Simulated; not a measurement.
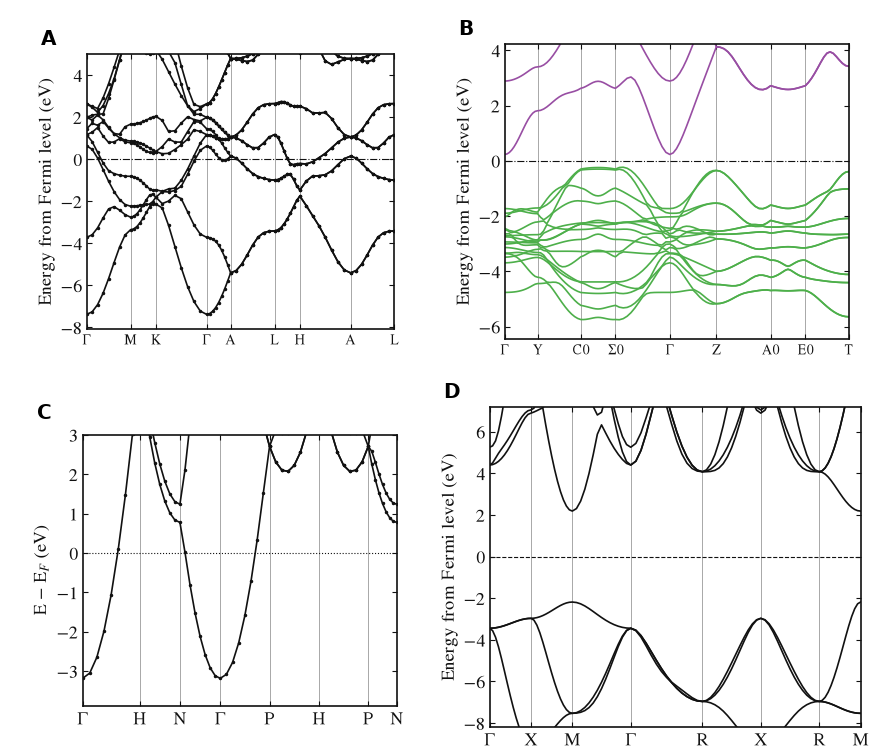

Four computed band structures (energies from the Fermi level, put mid-gap where there is a gap).

Question: Match each plot to its system.
1. Hf, space group P6_3/mmc (No. 194), 2 atoms in the cell; PBE, the program
2. AgCl, space group Cmcm (No. 63), 4 atoms in the cell; PBE, the program
3. NaCl, space group Pm-3m, 2 atoms in the cell; PBE, the program
4. Na, space group Im-3m (No. 229), 1 atom in the cell; PBEsol, the program

Answer: A is 1 (Hf: metal, path Γ–M–K–Γ–A–L–H–A–L); B is 2 (AgCl: gap 0.5 eV, path Γ–Y–C0–Σ0–Γ–Z–A0–E0–T); C is 4 (Na: metal, path Γ–H–N–Γ–P–H–P–N); D is 3 (NaCl: gap 4.4 eV, path Γ–X–M–Γ–R–X–R–M).

Timing: 4 timed runs behind this took 3.8 to 99 s of wall time each, on one thread of various Arm Neoverse and Intel Xeon processors. The hosts were shared, so the times are rough. The program was a development build.
